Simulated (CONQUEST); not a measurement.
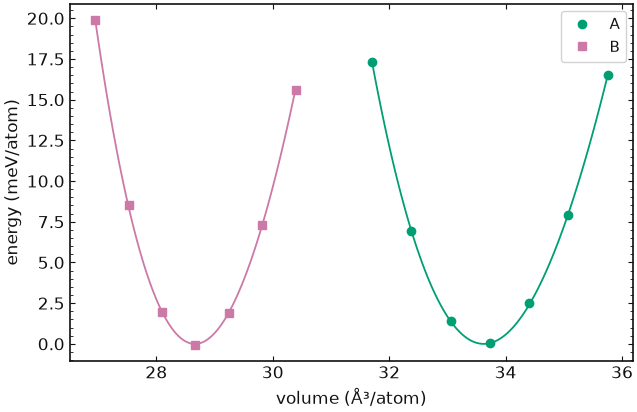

The figure compares two calculations of the energy against volume, each curve from its own zero. The first is for TePb, space group Fm-3m (No. 225).

The cell holds 4 atoms.

Calculation (CONQUEST 1.3): DFT in numerical atomic orbitals with pseudopotentials, no spin polarisation; energies at scaled volumes of the given cell, shape and fractions fixed, counted from the fit's minimum, third-order Birch-Murnaghan fit. Level: PBEsol.

| setting | value |
| --- | --- |
| k mesh | 6×6×4 |
| occupations | Fermi–Dirac |
| smearing width | 0.05 eV |
| potentials | PseudoDojo NC PBEsol |
| program settings | basis DZP, grid points 48,48,64 |

In the second, Te is replaced by Se on all its sites, which gives PbSe in the same structure. The second calculation uses k mesh 6×6×5.

Question: Which of A and B is the second calculation, and what did the change do?

Answer: B. The equilibrium volume falls from 33.62 to 28.66 Å³/atom (−15 %) and the bulk modulus rises from 44.7 to 54.6 GPa (+22 %).

For both, limits of the calculation: spin-orbit coupling left out, heavy elements.

V0 and the bulk modulus come from third-order Birch–Murnaghan fits.

Of two timed runs behind this (PBEsol equation of state), the shorter needed 5 min of wall time and the longer 11 min, on one thread of Intel Xeon Platinum 8375C (Ice Lake) or Intel Xeon Platinum 8488C (Sapphire Rapids). The hosts were shared, so the times are rough.
